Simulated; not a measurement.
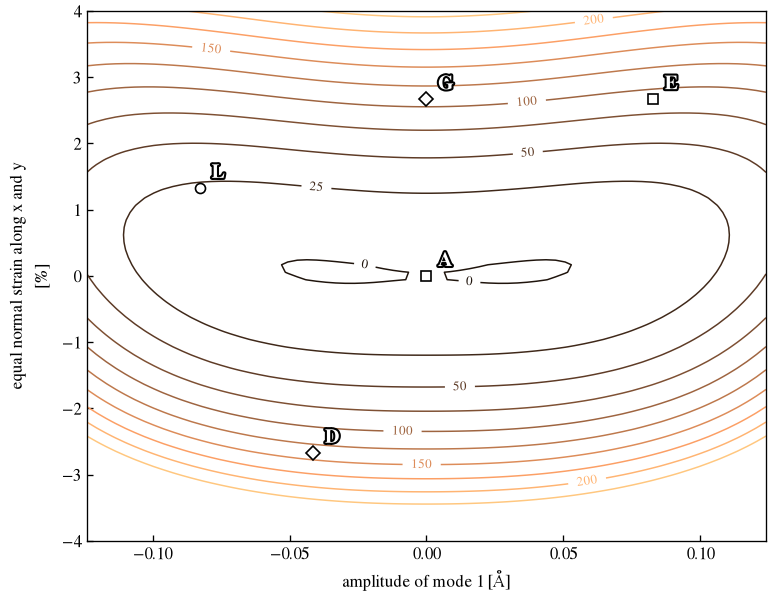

SrTiO₃ (Pm-3m, No. 221; 5 atoms in the cell). The energy is mapped over a normal mode and a strain (zone-centre modes of the 5-atom cell of this scan) (x, y and z along the cube axes). Coordinates scanned: (1) amplitude of mode 1 (77i cm⁻¹), largest displacement in the unstrained cell; (2) equal normal strain along x and y. Nothing is relaxed (the pattern is fixed in fractional coordinates). The scan uses a 7 × 7 grid; 28 points were computed and 21 follow by symmetry. Points are written as (first, second). Energies: meV per cell, counted from the relaxed high-symmetry cell. These are results of DFT PBEsol, scalar-relativistic, plane waves, PAW, not measurements. Settings: cutoff 520 eV, k-mesh 8×8×8, gaussian smearing 0.05 eV, no spin polarisation.

In the figure: contour lines labelled in meV (none above 225), lettered points. Between grid points the surface is interpolated.

Q: Rank the lettered points by energy, lowest first.

A: A (0 meV), L (22 meV), E (89 meV), G (109 meV), D (138 meV).

Q: What kind of point is each of A, D, E, G: minimum, saddle, maximum or slope?

A: A: saddle point; D: on a slope; E: on a slope; G: on a slope. (In these two coordinates alone; a stationary point may lie a little off the grid point.)

PAW datasets: the set soft_1.

Timing: the run behind this (5 atoms in its input) took 9.6 min on 2 threads of Arm Neoverse N1. Command: `dft run input.yaml --threads 2 --pin off --max-ram 4096MiB --backend cpu --events-out ev --progress --plain --runs-dir out`. The host was shared, and the program was a development build.
